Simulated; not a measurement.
In: several calculations on one system

### A change

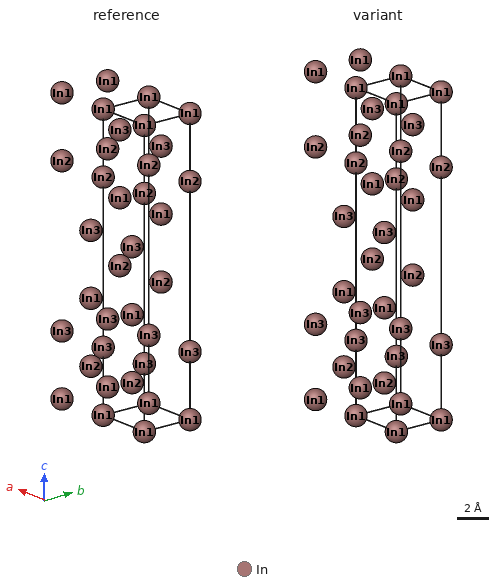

Left: a symmetric starting cell of In. Right: the same structure after one change, at the same scale. The picture is a spheres-only view of the conventional cell (3 times the calculation's cell), repeated 2 × 1 × 1 with one cell outlined, seen from a free direction. Lengths and directions refer to the drawn axes.

Computed with DFT PBE, scalar-relativistic, plane waves, PAW. Settings: plane-wave cutoff 420 eV; k-point mesh 15 × 15 × 15; occupations gaussian; smearing width 0.1 eV; no spin polarisation.

What distinguishes the right structure from the left one?

Answer. The cell is strained by +7.1 % along c and −1.9 % across it (volume +3.0 %) and atoms are displaced by 0.20 Å relative to the cell: In3 0.20 Å along +c. No relaxation follows. The starting cell wasn't computed here and needn't be at equilibrium, so the pressure needn't be due to the change alone.

How do the computed properties respond?

Answer. Among the bonded contacts that change: In–In 3.339 → 3.276 to 3.813 Å, In–In 3.352 → 3.329 Å. The space group stays R-3m (No. 166). The pressure is 1.3 GPa (not all of it need come from the change, since the unchanged cell can be under pressure at this level too). The principal stresses (compression positive) are 0.6 GPa along c and 1.7 GPa across it. The largest forces, 0.32 eV/Å, act on In2 and In3; on In3 it points along −c. The forces point straight back along the displacements (cosine −1.00).

### A change

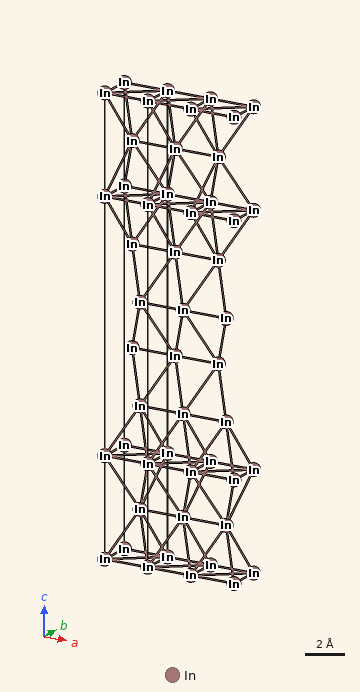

Reference structure: a symmetric starting cell of In. The picture is a ball-and-stick view of the conventional cell (3 times the calculation's cell), repeated 3 × 1 × 1 with one cell outlined, seen slightly off an axis. Lengths and directions refer to the drawn axes.

All numbers below come from DFT PBE, scalar-relativistic, plane waves, PAW. Settings: plane-wave cutoff 420 eV; k-point mesh 15 × 15 × 15; occupations gaussian; smearing width 0.1 eV; no spin polarisation.

Now this is done to it. The cell is strained by +10.1 % along c and +1.1 % across it (volume +12.6 %) and atoms are displaced by 0.34 Å relative to the cell: In3 0.34 Å along −c. No relaxation follows. The starting cell wasn't computed here and needn't be at equilibrium, so the pressure needn't be due to the change alone.

The input:
```yaml
crystal:
  lattice:
    - [1.6885037126, 0.974858073, 9.0388792772]
    - [-1.6885037126, 0.974858073, 9.0388792772]
    - [0.0, -1.949716146, 9.0388792772]
  atoms:
    - { symbol: In, position: [0.0, 0.0, 0.0] }
    - { symbol: In, position: [0.7904475162, 0.7904475162, 0.7904475162] }
    - { symbol: In, position: [0.2095524838, 0.2095524838, 0.2095524838] }
basis:
  ecutwfc: 420
kpoints:
  mp_grid: { grid: [15, 15, 15] }
hamiltonian:
  xc: pbe
scf:
  occupations: { method: gaussian, width: 0.1 }
output:
  forces: true
  stress: true
  eigenvalues: true
```

Run as
```bash
dft run input.yaml --threads 1 --pin off --max-ram 1331MiB --backend cpu --events-out ev --progress --plain --runs-dir out
```

> Predict the response.

The pressure is 0.5 GPa (not all of it need come from the change, since the unchanged cell can be under pressure at this level too). The principal stresses (compression positive) are 0.8 GPa along c and 0.3 GPa across it. The largest forces, 1.2 eV/Å, act on In2 and In3; on In2 it points along −c. The forces point straight back along the displacements (cosine −1.00). Near-neighbour distances before and after: In–In 3.352 → 3.882 Å, In–In 3.339 → 3.035 to 3.377 Å. The space group stays R-3m (No. 166).

Drawn alike, the variant:

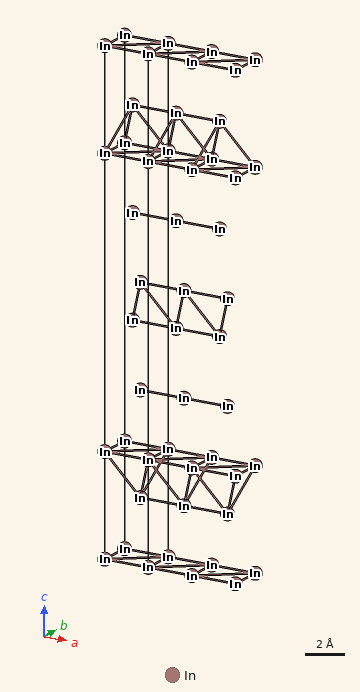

### Distortion

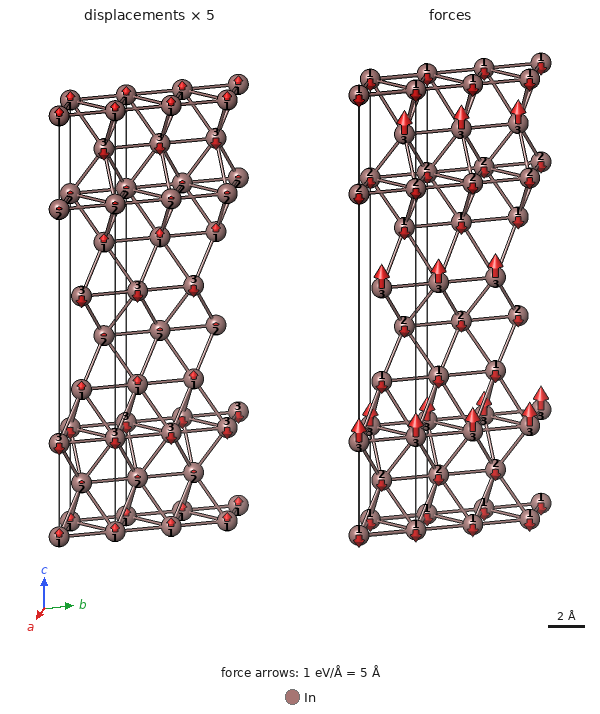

Left: a symmetric starting cell of In, with red arrows for the displacements applied to it (without the part that the change of the cell carries along). Right: the displaced structure with the computed forces. Besides, the cell is strained by +4.6 % along c and +1.6 % across it (volume +7.9 %). A ball-and-stick model of the conventional cell (3 times the calculation's cell), repeated 1 × 3 × 1 with one cell outlined, seen slightly off an axis. Lengths and directions refer to the drawn axes.

The calculation used an electronic-structure code, DFT PBE, scalar-relativistic, plane waves, PAW. Set-up: plane-wave cutoff 420 eV; k-point mesh 12 × 12 × 12; occupations gaussian; smearing width 0.1 eV; no spin polarisation.

### Where do the forces point?

Atoms are displaced by up to 0.14 Å (root mean square over those that move 0.10 Å) relative to the cell: In3 0.14 Å along −c. No relaxation follows. The starting cell wasn't computed here and needn't be at equilibrium, so the pressure needn't be due to the change alone. The pressure is −0.6 GPa (not all of it need come from the change, since the unchanged cell can be under pressure at this level too). The principal stresses (compression positive) are −1.1 GPa along c and −0.4 GPa across it. The largest force is 0.29 eV/Å, on In3, along +c. The forces mostly point back along the displacements (cosine −0.97). Near-neighbour distances before and after: In–In 3.352 → 3.415 to 3.679 Å, In–In 3.339 → 3.310 to 3.392 Å. The space group (tolerance 0.01 Å) goes from R-3m (No. 166) to R3m (No. 160).

### Distortion

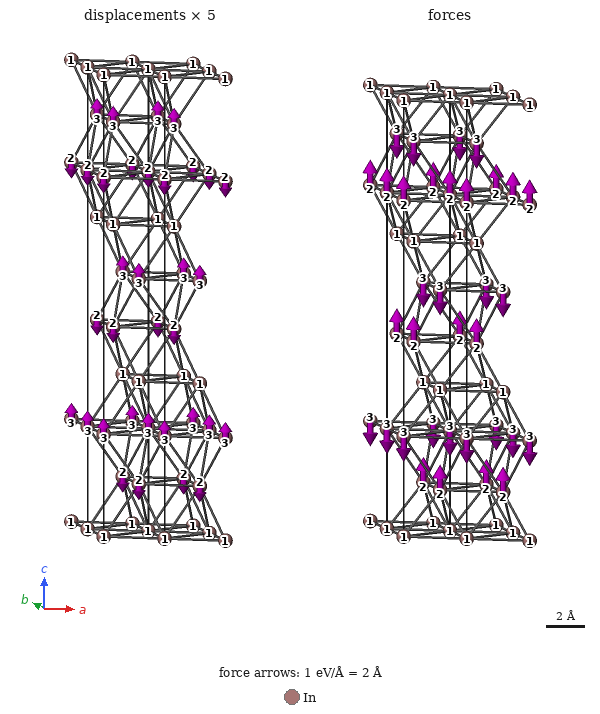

Left: a symmetric starting cell of In, with purple arrows for the displacements applied to it (without the part that the change of the cell carries along). Right: the displaced structure with the computed forces. Besides, the cell is strained by −5.6 % along c and +3.4 % across it (volume +1.1 %). A ball-and-stick model of the conventional cell (3 times the calculation's cell), repeated 2 × 2 × 1 with one cell outlined, seen slightly off an axis. Lengths and directions refer to the drawn axes.

All numbers below come from DFT PBE, scalar-relativistic, plane waves, PAW. (plane-wave cutoff 420 eV; k-point mesh 15 × 15 × 15; occupations gaussian; smearing width 0.1 eV; no spin polarisation)

Question: Describe the distortion and the response.

Answer: Atoms are displaced by 0.17 Å relative to the cell: In3 0.17 Å along +c. No relaxation follows. The starting cell wasn't computed here and needn't be at equilibrium, so the pressure needn't be due to the change alone. Among the bonded contacts that change: In–In 3.352 → 3.133 Å, In–In 3.339 → 3.454 to 3.536 Å. The space group stays R-3m (No. 166). The pressure is 2.3 GPa (not all of it need come from the change, since the unchanged cell can be under pressure at this level too). The principal stresses (compression positive) are 3.3 GPa along c and 1.7 GPa across it. The largest forces, 0.68 eV/Å, act on In2 and In3; on In3 it points along −c. The forces point straight back along the displacements (cosine −1.00).

Time and hardware: 4 timed runs behind this (PBE single point; inputs of 3 atoms) took 37 to 44 s of wall time each, on one thread (processor not recorded). The program was a development build.
